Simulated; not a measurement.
# Nudged elastic band of Al4Ga4P8O (part 3 of 3)

The same run, continued: Al4Ga4P8O (defect cell, 17 atoms in the cell); DFT PBE, scalar-relativistic, plane waves, PAW, no spin polarisation; cutoff 420 eV, 3×3×3 k-mesh, Gaussian smearing of 0.02 eV. The structure derives from a Materials Project entry. It belongs to a series of runs on one base structure; here: climbing-image band for the jump of O by 1.05 A.

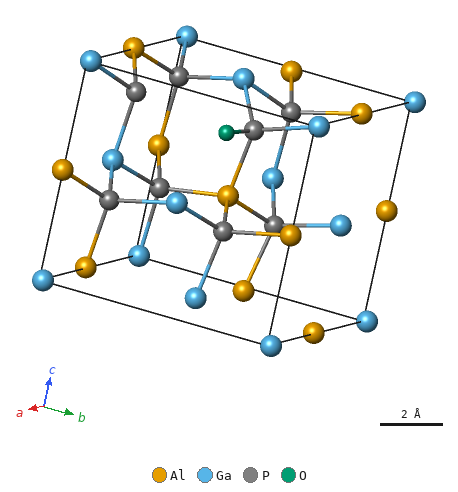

*The starting structure (ball-and-stick view of the cell of the calculation, seen slightly off an axis). An atom can appear more than once, as a periodic image.*

## Output, continued
```
  k-point 2: bands = ["-14.4551", "-8.4299", "-8.4076", "-8.3884", "-8.3642", "-8.3592", "-8.3400", "-8.2881", "-8.2857", "-8.2798", "-8.2760", "-8.2671", "-8.2559", "-8.2379", "-8.2357", "-8.2246", "-8.2064", "-8.1627", "-8.1623", "-8.1575", "-8.1551", "-5.4613", "-4.6993", "-4.1906", "-3.8808", "-3.8630", "-3.6558", "-3.5299", "-3.4268", "-1.4392", "-0.6105", "-0.0469", "0.2395", "0.3767", "0.7558", "1.0554", "1.5334", "2.1455", "2.1931", "3.0697", "3.1591", "3.4101", "3.7255", "3.7729", "3.8556", "3.9668", "4.1612", "4.2090", "4.6148", "4.6395", "4.9148", "5.1647", "5.4641", "5.5089", "6.2855", "7.5502", "8.0305", "8.2112", "8.4790", "8.4928", "8.8742", "9.4074", "9.5252", "9.5957", "9.9209", "10.0821", "10.2267", "10.6263", "10.7108", "10.8626", "10.8806", "11.1260"]
  k-point 13: bands = ["-14.4549", "-8.4397", "-8.4102", "-8.3796", "-8.3644", "-8.3584", "-8.3369", "-8.2923", "-8.2891", "-8.2758", "-8.2745", "-8.2724", "-8.2580", "-8.2385", "-8.2351", "-8.2200", "-8.2021", "-8.1654", "-8.1648", "-8.1543", "-8.1518", "-5.4529", "-4.4153", "-4.3056", "-4.1846", "-4.1093", "-3.7259", "-3.2774", "-3.2319", "-1.4664", "-0.4617", "-0.4478", "0.3157", "0.8184", "0.9336", "1.3065", "1.3286", "2.2195", "2.3964", "3.0745", "3.1442", "3.1667", "3.2783", "3.6184", "3.6501", "3.7366", "3.9912", "4.2848", "4.3265", "4.9268", "5.0320", "5.0441", "5.0705", "5.6970", "6.3891", "7.0059", "8.0974", "8.8234", "9.0590", "9.0791", "9.2361", "9.4845", "9.5477", "9.5969", "9.8503", "9.9864", "10.4471", "10.7575", "10.9563", "11.0472", "11.1211", "11.4530"]
this run last wrote the band of iteration 9 to [file]
--- NEB band (5 images, 9 band iterations, 225 SCF iterations) ---
  forward barrier  = 0.641265 eV
  backward barrier = 0.641265 eV
  lagrangian_above_aufbau_ev (what the smearing adds, to first order; not taken off the barriers): saddle image -0.000000 eV, end points -0.000000 and -0.000000 eV
  climbing image's point = of an order that was not read
  energies are F+E_penalty+E_count in eV, relative to image 0
  image     s (Å)  Δ vs image 0  max|band force component| (eV/Å)
      0    0.0000      0.000000                                 —
      1    0.8563      0.021227                          3.761e-2
  *   2    1.7126      0.641265                          1.237e-2
      3    2.5690      0.021220                          3.762e-2
      4    3.4253      0.000000                                 —
  climbing-image geometry (image 2):
  cell:  # Å, volume = 334.0683 Å³
    - [3.896075143, -3.896075143, 5.5019999376]
    - [-3.896075143, -3.896075143, -5.5019999376]
    - [3.896075143, 3.896075143, -5.5019999376]
  atoms:
    - { symbol: Al, position: [0.5148954103710031, 1.0062391407748075, 0.004024439791089074] }
    - { symbol: Al, position: [0.00221469499362581, 1.0062391390069307, 0.49134370641209474] }
    - { symbol: Al, position: [-0.003498601701908577, 0.5005213327813797, -0.019637343144473768] }
    - { symbol: Al, position: [0.5201586716323883, 0.5005214636291, 0.5040200011846135] }
    - { symbol: Ga, position: [0.5016405176445531, -0.0028567628382079845, 0.495502694005106] }
    - { symbol: Ga, position: [0.025000483188620415, 0.028914514531383124, 0.003914034272616173] }
    - { symbol: Ga, position: [0.01539012759690145, 0.5109775587585115, 0.49558738976056244] }
    - { symbol: Ga, position: [0.49236169037832644, 0.4965776663288208, 0.004215917681114719] }
    - { symbol: P, position: [0.758559876890309, 0.134633215399118, 0.37607332930988474] }
    - { symbol: P, position: [0.25877698837040175, 0.1262097339438734, 0.8674327258655801] }
    - { symbol: P, position: [0.2584850008571643, 0.6221792512512225, 0.3636941634552427] }
    - { symbol: P, position: [0.7585654858670593, 0.6646606671902228, 0.9060954010957332] }
    - { symbol: P, position: [0.7558190058448219, 0.12978417897045377, 0.8727526370848373] }
    - { symbol: P, position: [0.25703159281825166, 0.1297842629649657, 0.37396518381964544] }
    - { symbol: P, position: [0.2597011851114838, 0.6340419165374496, 0.8728272565877395] }
    - { symbol: P, position: [0.7612145844881414, 0.6340418898239949, 0.37434067670089344] }
    - { symbol: O, position: [0.7577563838488565, 0.5056977233459738, 0.7479415804677197] }
```

## The last band as extended XYZ (Å, eV, eV/Å)
```
17
Lattice="3.8961 -3.8961 5.5020 -3.8961 -3.8961 -5.5020 3.8961 3.8961 -5.5020" Properties=species:S:1:pos:R:3:forces:R:3 image=0 energy=-23902.48206
Al   -1.9122   -5.8336   -2.7091    0.0002   0.0002  -0.0003
Al   -1.9308   -1.9321   -8.2477   -0.0006  -0.0004   0.0002
Al   -1.7899   -2.1338   -2.4394   -0.0032  -0.0011  -0.0008
Al    1.7180   -1.9535   -2.8037    0.0015   0.0002  -0.0001
Ga    3.8403   -0.0546   -0.0125    0.0003   0.0002   0.0000
Ga   -0.0742   -0.0155   -0.1223    0.0004  -0.0003   0.0006
Ga    0.0210   -0.0074   -5.4863    0.0002   0.0009  -0.0008
Ga    0.1915   -3.8916    0.1717   -0.0007   0.0004  -0.0002
P     3.9075   -1.9639    1.3990   -0.0002   0.0010   0.0005
P     3.9392    2.0284   -4.0851    0.0003   0.0005  -0.0012
P    -0.2003   -1.9918   -4.1511   -0.0010  -0.0010   0.0001
P     3.5689   -2.0184   -4.2539   -0.0011   0.0014   0.0014
P     5.7675   -0.0417   -1.4243    0.0000  -0.0015  -0.0001
P     1.9126   -0.0204   -1.4329   -0.0003  -0.0007  -0.0009
P     2.1177   -0.1794   -6.6175   -0.0005   0.0004  -0.0009
P     1.9817   -3.8715   -1.3847    0.0011   0.0001   0.0009
O     4.4217   -2.5665   -2.9921    0.0038  -0.0002   0.0018
17
Lattice="3.8961 -3.8961 5.5020 -3.8961 -3.8961 -5.5020 3.8961 3.8961 -5.5020" Properties=species:S:1:pos:R:3:forces:R:3 image=1 energy=-23902.46083
Al   -1.8893   -5.9147   -2.7217    0.0123  -0.0161   0.0068
Al   -1.9357   -2.0227   -8.2613   -0.0049  -0.0074   0.0103
Al   -1.8301   -1.9988   -2.4399    0.0291   0.0027   0.0244
Al    1.7148   -2.0183   -2.8144   -0.0784  -0.0017  -0.0306
Ga    3.8879   -0.0802   -0.0121   -0.0124  -0.0120  -0.0089
Ga    0.0911   -0.0922    0.0385    0.0141   0.0029  -0.0115
Ga   -0.0142   -0.0550   -5.5159   -0.0077   0.0111  -0.0144
Ga    0.0690   -3.9618    0.0012   -0.0195   0.0101   0.0130
P     3.9151   -2.0173    1.3723    0.0083   0.0048  -0.0001
P     3.9505    1.8601   -4.0781   -0.0002  -0.0168  -0.0219
P    -0.2370   -2.0136   -4.1531   -0.0038  -0.0039   0.0072
P     3.5454   -2.0194   -4.2761   -0.0508   0.0014  -0.0053
P     5.9249    0.0134   -1.2569    0.0246   0.0141   0.0193
P     1.9570   -0.0949   -1.4233   -0.0050   0.0066  -0.0003
P     2.0045   -0.1317   -6.7924    0.0181  -0.0038   0.0184
P     1.9542   -3.9463   -1.4312    0.0185   0.0024  -0.0193
O     4.2684   -1.9538   -2.8277    0.0574   0.0057   0.0127
17
Lattice="3.8961 -3.8961 5.5020 -3.8961 -3.8961 -5.5020 3.8961 3.8961 -5.5020" Properties=species:S:1:pos:R:3:forces:R:3 image=2 energy=-23901.84079
Al   -1.8986   -5.9108   -2.7255    0.0025   0.0004  -0.0003
Al   -1.9974   -2.0147   -8.2275   -0.0025   0.0004  -0.0003
Al   -2.0402   -2.0129   -2.6651   -0.0026  -0.0007  -0.0037
Al    2.0402   -2.0129   -2.6651    0.0026  -0.0007  -0.0037
Ga    3.8961   -0.0128    0.0495    0.0000   0.0052   0.0013
Ga    0.0000   -0.1948   -0.0431    0.0000  -0.0062  -0.0045
Ga    0.0000   -0.1199   -5.4534    0.0000  -0.0057   0.0018
Ga    0.0000   -3.8366   -0.0464    0.0000   0.0087  -0.0042
P     3.8961   -2.0147    1.3637    0.0000   0.0010   0.0039
P     3.8961    1.8796   -4.0432    0.0000  -0.0025  -0.0059
P     0.0000   -2.0142   -4.0021    0.0000   0.0030  -0.0023
P     3.8961   -2.0148   -4.4687    0.0000   0.0033   0.0005
P     5.8394   -0.0501   -1.3574    0.0042  -0.0025   0.0015
P     1.9528   -0.0501   -1.3574   -0.0042  -0.0025   0.0015
P     1.9421   -0.0815   -6.8619    0.0038   0.0023   0.0010
P     1.9539   -3.9776   -1.3599   -0.0038   0.0023   0.0010
O     3.8961   -2.0085   -2.7283    0.0000  -0.0058   0.0124
17
Lattice="3.8961 -3.8961 5.5020 -3.8961 -3.8961 -5.5020 3.8961 3.8961 -5.5020" Properties=species:S:1:pos:R:3:forces:R:3 image=3 energy=-23902.46084
Al   -1.9604   -5.9188   -2.7593    0.0049  -0.0074   0.0103
Al   -2.0068   -2.0187   -8.2237   -0.0123  -0.0161   0.0069
Al   -1.7148   -2.0183   -2.8144    0.0784  -0.0017  -0.0305
Al    1.8301   -1.9988   -2.4399   -0.0291   0.0027   0.0244
Ga    3.9042   -0.0802   -0.0121    0.0124  -0.0120  -0.0089
Ga   -0.0911   -0.0922    0.0386   -0.0141   0.0029  -0.0115
Ga    0.0143   -0.0549   -5.5159    0.0076   0.0111  -0.0144
Ga   -0.0690   -3.9618    0.0012    0.0195   0.0101   0.0130
P     3.8771   -2.0173    1.3723   -0.0083   0.0048  -0.0001
P     3.8416    1.8601   -4.0781    0.0002  -0.0168  -0.0219
P     0.2371   -2.0136   -4.1532    0.0037  -0.0039   0.0073
P     4.2467   -2.0194   -4.2761    0.0508   0.0014  -0.0054
P     5.8352   -0.0949   -1.4233    0.0050   0.0066  -0.0002
P     1.8672    0.0134   -1.2569   -0.0246   0.0141   0.0193
P     1.9418   -0.0502   -6.9332   -0.0185   0.0023  -0.0193
P     1.8916   -4.0278   -1.2904   -0.0181  -0.0038   0.0184
O     3.5238   -1.9537   -2.8277   -0.0574   0.0057   0.0127
17
Lattice="3.8961 -3.8961 5.5020 -3.8961 -3.8961 -5.5020 3.8961 3.8961 -5.5020" Properties=species:S:1:pos:R:3:forces:R:3 image=4 energy=-23902.48206
Al   -1.9652   -5.8282   -2.7457    0.0006  -0.0004   0.0002
Al   -1.9839   -1.9375   -8.2111   -0.0002   0.0002  -0.0003
Al   -1.7180   -1.9535   -2.8037   -0.0015   0.0002  -0.0001
Al    1.7899   -2.1338   -2.4394    0.0032  -0.0011  -0.0008
Ga    3.9519   -0.0546   -0.0125   -0.0003   0.0002   0.0000
Ga    0.0742   -0.0155   -0.1223   -0.0004  -0.0003   0.0006
Ga   -0.0210   -0.0074   -5.4863   -0.0002   0.0009  -0.0008
Ga   -0.1915   -3.8916    0.1717    0.0007   0.0004  -0.0002
P     3.8846   -1.9639    1.3990    0.0002   0.0010   0.0005
P     3.8529    2.0284   -4.0851   -0.0003   0.0005  -0.0012
P     0.2003   -1.9918   -4.1511    0.0010  -0.0010   0.0001
P     4.2233   -2.0184   -4.2539    0.0011   0.0014   0.0014
P     5.8796   -0.0204   -1.4329    0.0003  -0.0007  -0.0009
P     2.0247   -0.0417   -1.4243    0.0000  -0.0015  -0.0001
P     1.9144    0.0246   -6.8867   -0.0011   0.0001   0.0009
P     1.7784   -4.0755   -1.1155    0.0005   0.0004  -0.0009
O     3.3705   -2.5665   -2.9921   -0.0038  -0.0002   0.0018
```

This output came from the following input.

## Input file
```yaml
crystal:
  lattice:
    - [3.896075143, -3.896075143, 5.5019999376]
    - [-3.896075143, -3.896075143, -5.5019999376]
    - [3.896075143, 3.896075143, -5.5019999376]
  atoms:
    - { symbol: Al, position: [0.503248974, 0.994839981, 0.0007899277] }
    - { symbol: Al, position: [0.0001589009, 0.9974740536, 0.5017291431] }
    - { symbol: Al, position: [0.0441353182, 0.4955206965, -0.0080248515] }
    - { symbol: Al, position: [0.4711830385, 0.505493042, 0.4752763398] }
    - { symbol: Ga, position: [0.4998410991, 0.0081410109, 0.4939778306] }
    - { symbol: Ga, position: [-0.0075390634, 0.0131058924, 0.0015920699] }
    - { symbol: Ga, position: [0.0036455448, 0.4995247602, 0.5012694243] }
    - { symbol: Ga, position: [0.5240030346, 0.4838220912, 0.0089702377] }
    - { symbol: P, position: [0.7535000905, 0.1248969624, 0.3743381092] }
    - { symbol: P, position: [0.2452310005, 0.110926331, 0.8767740456] }
    - { symbol: P, position: [0.2299146228, 0.6328478258, 0.3515333836] }
    - { symbol: P, position: [0.7170378052, 0.6456049223, 0.8445885123] }
    - { symbol: P, position: [0.7455122928, 0.1347845357, 0.8695983071] }
    - { symbol: P, position: [0.2480632516, 0.1328262271, 0.3756618908] }
    - { symbol: P, position: [0.2947946726, 0.6243961343, 0.8731396107] }
    - { symbol: P, position: [0.7511704182, 0.6226838004, 0.380157948] }
    - { symbol: O, position: [0.8968177619, 0.6012786256, 0.83936753] }
basis:
  ecutwfc: 420
  xc_grid: 2
kpoints:
  mp_grid: { grid: [3, 3, 3], shift: [0.0, 0.0, 0.0] }
hamiltonian:
  xc: pbe
scf:
  occupations: { method: gaussian, width: 0.02 }
output:
  forces: true
neb:
  images: 3
  f_tol: 0.05
  max_iterations: 70
  order_check: false
  final_atoms:
    - { symbol: Al, position: [0.4957449105, 0.9974740536, -0.0026848473] }
    - { symbol: Al, position: [-0.0059499466, 0.994839981, 0.491591007] }
    - { symbol: Al, position: [0.0302167022, 0.505493042, 0.0343100036] }
    - { symbol: Al, position: [0.503545548, 0.4955206965, 0.4513853783] }
    - { symbol: Ga, position: [0.5141631803, 0.0081410109, 0.5082999118] }
    - { symbol: Ga, position: [0.0115138225, 0.0131058924, 0.0206449558] }
    - { symbol: Ga, position: [-0.0017446642, 0.4995247602, 0.4958792153] }
    - { symbol: Ga, position: [0.4748518535, 0.4838220912, -0.0401809435] }
    - { symbol: P, position: [0.7505588532, 0.1248969624, 0.3713968719] }
    - { symbol: P, position: [0.2341522854, 0.110926331, 0.8656953306] }
    - { symbol: P, position: [0.2813144422, 0.6328478258, 0.402933203] }
    - { symbol: P, position: [0.80101641, 0.6456049223, 0.9285671172] }
    - { symbol: P, position: [0.7571643363, 0.1328262271, 0.8847629755] }
    - { symbol: P, position: [0.2651862286, 0.1347845357, 0.3892722429] }
    - { symbol: P, position: [0.2425258524, 0.6226838004, 0.8715133822] }
    - { symbol: P, position: [0.7512565237, 0.6243961343, 0.3296014618] }
    - { symbol: O, position: [0.7619110956, 0.6012786256, 0.7044608637] }
```

Command:
```bash
dft run input.yaml --threads 4 --pin off --max-ram 10240MiB --backend cpu --events-out ev --progress --plain --runs-dir out
```

## Results in brief

| quantity | value |
| --- | --- |
| outcome | converged |
| highest image above the start | 0.641 eV |
| highest image above the end | 0.641 eV |
| electrons treated | 110 |
| hardware | 4 threads of Intel Xeon @ 2.50GHz (Skylake/Cascade Lake), 12 GiB of memory available, shared host |
| wall time | 6.1 min (CPU time 19 min) |
| peak memory | 1.9 GiB |

## Remarks

The order of the saddle point was not checked.
